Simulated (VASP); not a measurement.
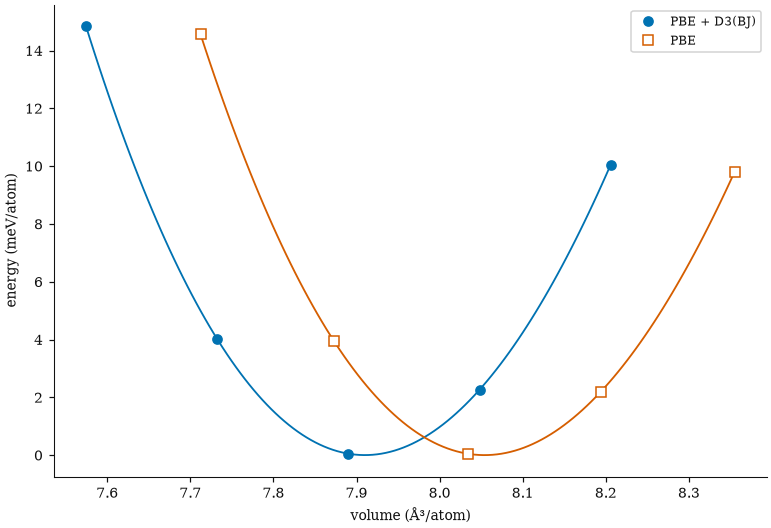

The plot gives the computed energy against volume, with one curve for each functional, for SiO₂ (space group P4_2/mnm).

Calculation (VASP 6.6.1): plane-wave DFT, no spin polarisation; energies at scaled volumes of the given cell, shape and fractions fixed, counted from the fit's minimum, third-order Birch-Murnaghan fit. All runs: no spin polarisation.

k mesh 6×6×8; occupations Gaussian; smearing width 0.02 eV; potentials VASP PAW PBE potentials, recommended; wave cutoff 520 eV.

Q: Order the curves by fitted equilibrium volume, smallest first.

A: PBE + D3(BJ) 7.910, PBE 8.054 Å³/atom.

Q: Order the curves by fitted bulk modulus, smallest first.

A: PBE 298, PBE + D3(BJ) 310 GPa.

Caveats: the atomic fractions, and in a volume scan the shape, are frozen while scaling, which makes layered, chain and framework solids too stiff.

Run times: 12 timed runs behind this (inputs of 6 atoms) took 25 s to 3.6 min of wall time each (median 42 s), on 2 MPI ranks of AMD EPYC 7R43 (Zen 3) or Intel Xeon Platinum 8375C (Ice Lake). The hosts were shared with other jobs.
